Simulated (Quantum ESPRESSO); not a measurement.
System: TaSe₂ (space group P-3m1).

Calculation (Quantum ESPRESSO 7.5): plane-wave DFT, no spin polarisation; energies at scaled volumes of the given cell, shape and fractions fixed, counted from the fit's minimum, third-order Birch-Murnaghan fit. All runs: no spin polarisation.

- k mesh: 9×9×4
- occupations: Fermi–Dirac
- smearing width: 0.05 eV
- wave cutoff: 761.9 eV
- density cutoff: 6095 eV

Settings that differ: PBEsol: potentials GBRV-1.5-PBEsol; LDA: potentials GBRV-1.5-LDA.

What does the calculation give for the energy against volume, with one curve for each functional? The cases: PBEsol; LDA.

The fitted equilibrium volumes, smallest first, are LDA 22.376, PBEsol 22.881 Å³/atom. The fitted bulk moduli, smallest first, are PBEsol 107.9, LDA 114.1 GPa.

PBEsol:
| volume (Å³/atom) | energy (meV/atom) |
| --- | --- |
| 22.06 | 10.54 |
| 22.53 | 1.86 |
| 23.00 | 0.21 |
| 23.47 | 4.87 |
| 23.94 | 15.23 |
| 24.41 | 30.69 |
| 24.88 | 50.75 |

LDA:
| volume (Å³/atom) | energy (meV/atom) |
| --- | --- |
| 22.06 | 1.62 |
| 22.53 | 0.37 |
| 23.00 | 5.90 |
| 23.47 | 17.48 |
| 23.94 | 34.49 |
| 24.41 | 56.37 |
| 24.88 | 82.60 |

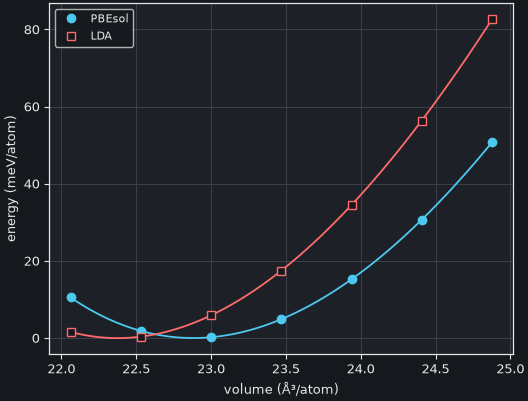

Limits of the calculation: the atomic fractions, and in a volume scan the shape, are frozen while scaling, which makes layered, chain and framework solids too stiff.

Wall times with 3 atoms in the input: LDA single point (7 runs), 33 to 45 s each; PBEsol single point (7 runs), 35 to 47 s each; LDA equation of state, 4.4 min; PBEsol equation of state, 4.6 min. They ran on 2 MPI ranks of Intel Xeon Platinum 8488C (Sapphire Rapids). Launch command: `OMP_NUM_THREADS=1 mpirun -n 2 pw.x -nk 2 -in pw.in > pw.out`. Each time covers all that its run computed. The hosts were shared, so the times are rough.
